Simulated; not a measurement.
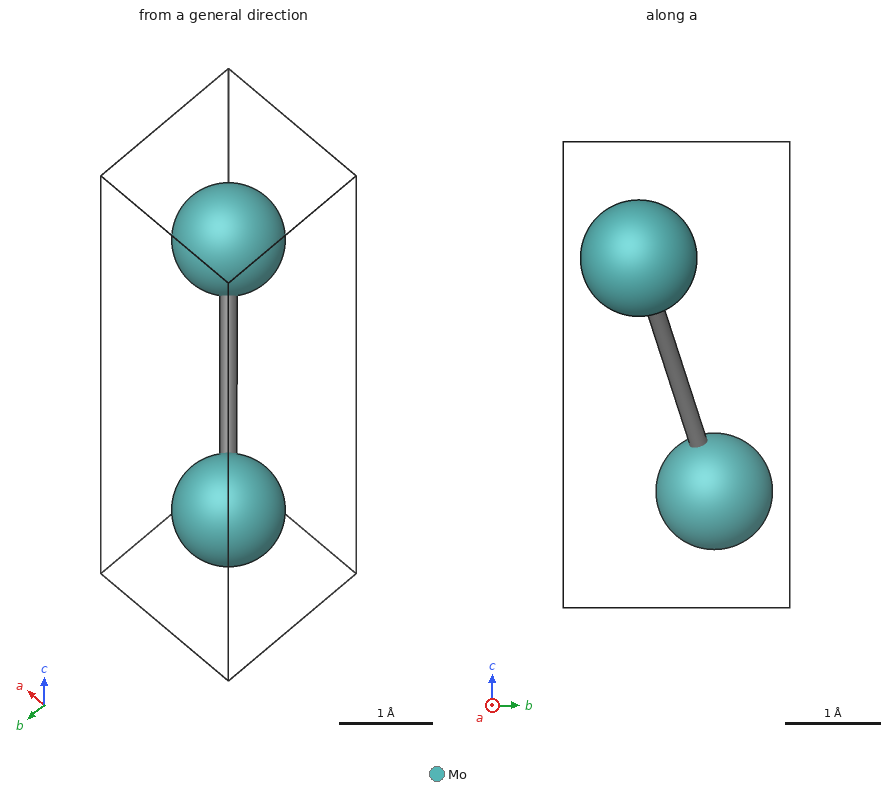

We look at a ball-and-stick model of the crystal from a general direction and along the a axis. The conventional unit cell is outlined; an atom on or near a face, edge or corner is repeated at each equivalent position.

The cell is given by a = 2.75 Å, b = 2.75 Å, c = 4.91 Å, α = 90.00°, β = 90.00°, γ = 120.00°.

Counted as bonded: Mo–Mo up to 3.08 Å (cut-off distances).

**Determine the atoms per cell.**

2 (molybdenum), counting shared atoms by their share.

**What is the Hermann-Mauguin symbol of the space group?**

P6_3/mmc (No. 194), with Mo on 2c.

**Identify the structure type.**

Hexagonal close-packed (Mg type).

**What extended units do the bonds make?**

The bonds build a three-dimensional framework.

The cell started as a structure listed in the Materials Project, with elements exchanged, so it need not be a known form of the compound. Relaxation method: unnamed code, DFT PBE, scalar-relativistic, plane waves, PAW.

Time and hardware: the PBE cell relaxation behind this (8 atoms in its input) needed 66 s (wall time) on one thread of Intel Xeon Platinum 8488C (Sapphire Rapids), with a peak memory of 0.55 GiB. The host was shared with other jobs. The program was a development build.
